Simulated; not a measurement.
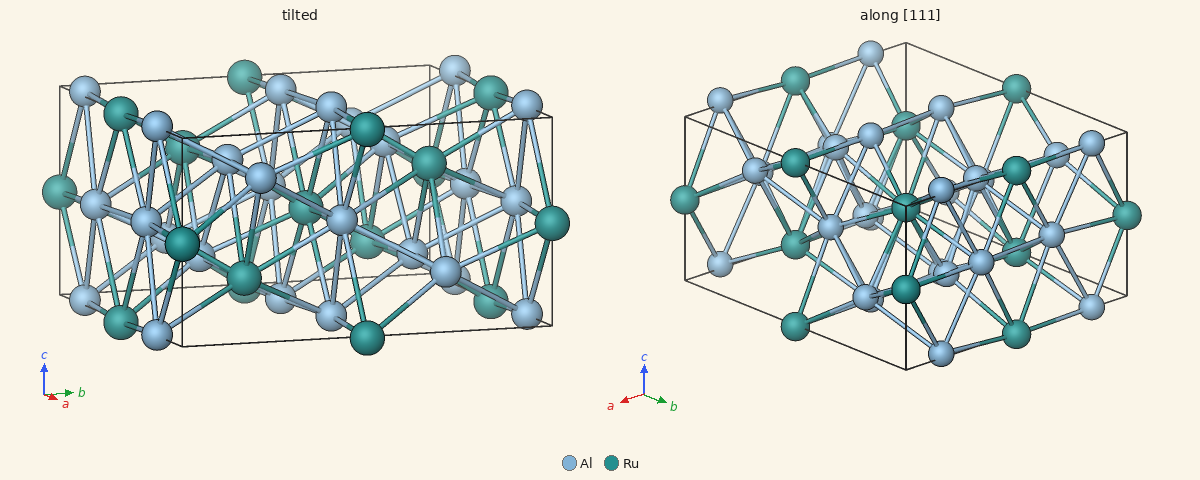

The structure above is drawn in ball-and-stick style and viewed slightly off an axis and along [111]. Atoms at the boundary of the conventional unit cell (the box) are drawn once for each face, edge or corner they touch. Cell: a = 7.975 Å, b = 8.770 Å, c = 4.701 Å, α = 90.00°, β = 90.00°, γ = 90.00°.

Characterise what is shown.

- The structure is one of Al2Ru.
- The structure has Fdd2 (No. 43) symmetry and a face-centred orthorhombic lattice.
- With Z = 8, the cell contains 16 Al, 8 Ru.
- The coordination, counted out to bonding distance, is Al 10 and Ru 10. Not all metal-metal contacts are counted.

It goes back to a structure listed in the Materials Project. The cell was then strained or its atoms displaced on purpose. It was the input of a calculation with the program.

Time and hardware: the PBEsol single point behind this (6 atoms in its input) took 8.8 s on 2 threads of Intel Xeon 6975P-C (Granite Rapids), with a peak memory of 0.61 GiB. The host was shared, so the time is rough. The program was a development build.
